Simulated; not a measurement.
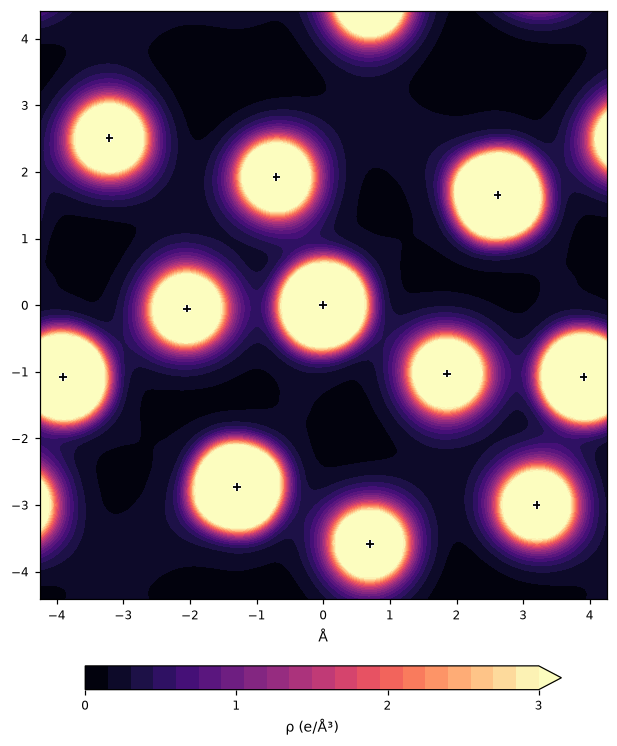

The valence pseudo-density on a plane through atoms (crosses mark nuclei in the plane).

Level of theory: DFT r2SCAN, scalar-relativistic, plane waves, PAW.

Candidates:
A. Ga$_{2}$AsP, a = 3.93 Å, b = 6.81 Å, c = 6.81 Å, α = 109.46°, β = 90.00°, γ = 90.00°. Space group R3m; a structure from a database of computed crystals, not necessarily the ambient phase.
B. InGa$_{3}$N$_{4}$, a = 3.27 Å, b = 3.27 Å, c = 10.72 Å, α = 90.00°, β = 90.00°, γ = 120.00°. Space group P3m1; a structure from a database of computed crystals, not necessarily the ambient phase.
C. Ti$_{2}$O$_{3}$, a = 7.81 Å, b = 2.83 Å, c = 8.13 Å, α = 90.00°, β = 90.00°, γ = 90.00°. Space group Pnma; a structure from a database of computed crystals, not necessarily the ambient phase; computed without spin polarisation.

Question: Which system is this?

Answer: Candidate C: Ti$_{2}$O$_{3}$ on the (010) plane of the conventional cell, which holds Ti and O. Ti–O (2.05 Å): the density is about 0.56 e/Å³ at the midpoint. Ti–O (2.12 Å): the density is about 0.44 e/Å³ at the midpoint.

Wall times: r2SCAN single point (8 atoms), 87 s on 2 threads; r2SCAN cell relaxation (2 runs, 8 to 20 atoms), 2.7 to 14 min each on 2 to 4 threads. They ran on AMD EPYC 7R43 (Zen 3) or Intel Xeon at 2.5 GHz (Skylake/Cascade Lake). The times give a sense of scale, and aren't a controlled comparison. The hosts were shared, so the times are rough. The program was a development build.
